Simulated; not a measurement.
## A point defect in InP: an electron-density study

Supercell: a = 9.95 Å, b = 9.95 Å, c = 14.25 Å, α = 109.27°, β = 109.27°, γ = 93.09°.

Level of theory: DFT PBE, scalar-relativistic, plane waves, PAW.

Core electrons are frozen (PAW), so the maps are meaningful between the atoms, not at the nuclei.

### 1. The defect

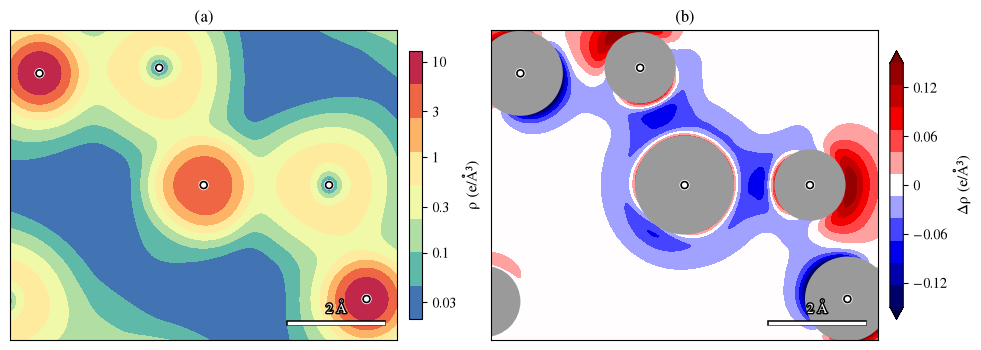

A point defect in InP, in a 48-site supercell (relaxed): (a) valence pseudo-density and (b) its difference from the perfect crystal, on a plane through the defect site (centre) and two of its neighbours; periodic copies of the defect may show near the edges. Circles mark nuclei; grey discs cover the cores in (b).

Host space group P6_3mc; k mesh 1×1×1 (Γ alone, too coarse to place levels well against the band edges), Gaussian smearing of 0.05 eV; spin-polarised. The host cell comes from a database of computed structures, not from a measurement. The defect started at one place with small seeded moments; other sites and spin states weren't tried.

Which defect is it: interstitial H, Y on an indium site or interstitial Li?

Answer. Y on an indium site: the site holds an atom whose density differs from that of its host twins. Counted by group, the number of valence electrons is unchanged (the map also holds the semicore shells that the PAW files keep).

### 2. States near the Fermi level

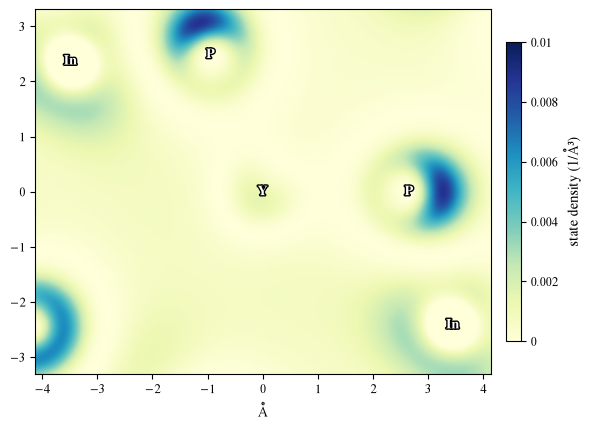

Y on an indium site in InP (48-site supercell, relaxed). Density of the Kohn–Sham states between +0.38 and +0.44 eV from the Fermi level (set midway between the highest filled and lowest empty level), scaled to one electron: a map on a plane through the defect site (centre) and two of its neighbours; periodic copies of the defect may show near the edges.

Describe this state.

Answer. The summed density of these states is spread over much of the cell: about 10 % lies on the five atoms within 2.7 Å of the site, out of 48. Shares are sums over atomic cells sized by the Bader volumes. Projected on a minimal set of atomic orbitals, a measure other than the cells, its character is In 5s (55 %) and P 3s (40 %). The window holds 2 spin-orbitals, empty. The perfect supercell's gap on this k mesh is 0.6 eV (semilocal functionals narrow gaps, and a coarse mesh can miss the band edges).

### 3. Another window

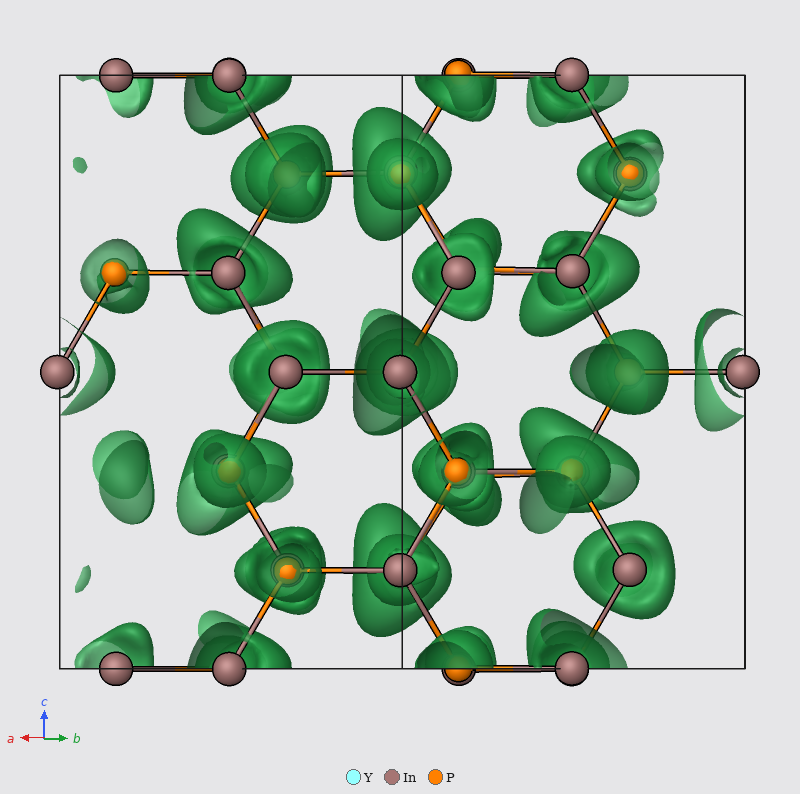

*Y on an indium site in InP (48-site supercell, relaxed). Density of the Kohn–Sham states between +0.88 and +0.94 eV from the Fermi level (set midway between the highest filled and lowest empty level), scaled to one electron: green surface at 0.002 1/Å³, in the supercell (defect at the centre) seen along [110].*

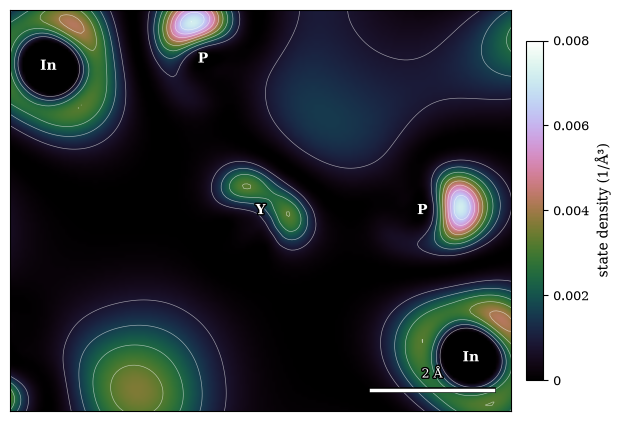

Also shown: a map on a plane through the defect site (centre) and two of its neighbours; periodic copies of the defect may show near the edges.

Is this a localised defect state, and where does it sit?

Answer. The summed density of these states is spread over much of the cell: about 10 % lies on the five atoms within 2.7 Å of the site, out of 48. Shares are sums over atomic cells sized by the Bader volumes. Projected on a minimal set of atomic orbitals, a measure other than the cells, its character is In 5s (40 %), P 3s (25 %) and In 5p (25 %). The window holds 2 spin-orbitals, empty. The perfect supercell's gap on this k mesh is 0.6 eV (semilocal functionals narrow gaps, and a coarse mesh can miss the band edges).

### 4. Changing the charge

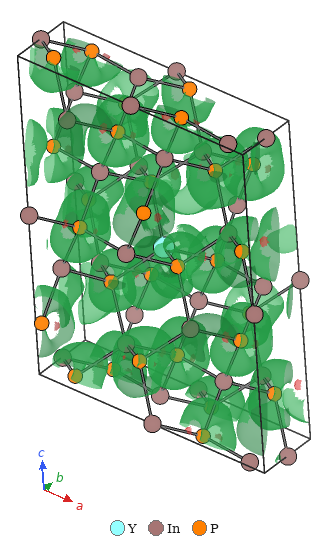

Y on an indium site in InP (48-site supercell, charge +1 at the neutral defect's positions). Change of density from the neutral defect, for each electron removed, positive where density is lost: green surfaces at +0.0015 and red ones at −0.0015 1/Å³, in the supercell (defect at the centre) seen slightly off an axis (the regions close to the nuclei are left out). Cores are masked to 1.0 Å (Y), 0.9 Å (In) and 0.8 Å (P).

Host space group P6_3mc; k mesh 1×1×1 (Γ alone, too coarse to place levels well against the band edges), Gaussian smearing of 0.05 eV; spin-polarised; the charge is compensated by a uniform background, with no correction for the cell's size. The host cell comes from a database of computed structures, not from a measurement. The defect started at one place with small seeded moments; other sites and spin states weren't tried.

Does the defect hold the charge?

Answer. The map is the change of the whole density, so it holds the host's screening as well as the carrier: under 10 % of it stands above the even share that like atoms far from the site hold, and about 15 % lies on the five atoms within 2.7 Å of the site, out of 48.
- Shares are sums over atomic cells sized by the Bader volumes.
- Neither charge state keeps a moment in this calculation; in the one with an odd electron count both spins share partly filled bands, which isn't shown to be the ground state.
- The charged cell has no gap at its Fermi level and the moment changes by less than the charge: the charge is exchanged largely with partly filled bands or levels, so in this small cell it isn't a clean charge state of the defect, whatever the isolated defect does.

Run times: 94 s (neutral defect), 4.8 s (perfect supercell), 57 s (state densities) and 2.2 min (charged defect), on 8 threads of Arm Neoverse V1, on a shared host.
